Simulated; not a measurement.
System: antifluorite-type Na$_{2}$Te, space group Fm-3m (No. 225), 3 atoms in the primitive cell; cubic a = 7.314 Å. Run without spin-orbit coupling: PBE, all-electron LAPW, 8×8×8 k mesh, Fermi-Dirac smearing of 0.03 eV. Run with it: PBE, all-electron LAPW, 8×8×8 k mesh, Fermi-Dirac smearing of 0.03 eV. Neither carries moments.

Without spin-orbit coupling the direct gap is 2.05 eV at Γ.

What does spin-orbit coupling change near the gap?

Answer. The threefold valence top at Γ (six states with spin) splits into a fourfold level on top and a twofold one 0.75 eV below it, the split-off level. The vertical gap goes from 2.05 to 1.81 eV at Γ. A third of the splitting is 0.25 eV, which accounts for the change at Γ: the fourfold level rises by about that much. The smallest gap over all k points computed narrows from 2.05 eV (valence top at Γ, conduction bottom at Γ) to 1.81 eV.

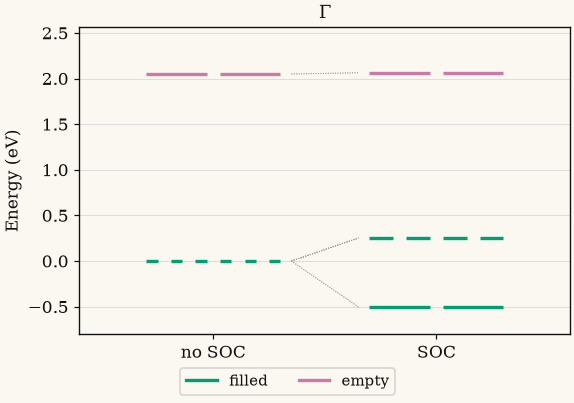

Levels at Γ, each bar one state with spin counted. Zero is the valence top without spin-orbit coupling, and the two sets are aligned on the mean of the six top valence states at Γ.

LDA, GGA and most meta-GGA functionals understate gaps.

Run times: of two timed runs behind this (inputs of 3 atoms), the shorter needed 4.9 s of wall time and the longer 99 s, on one thread of Intel Xeon at 2.7 GHz (where recorded). Some hosts were shared, so the times are rough. The program was a development build.
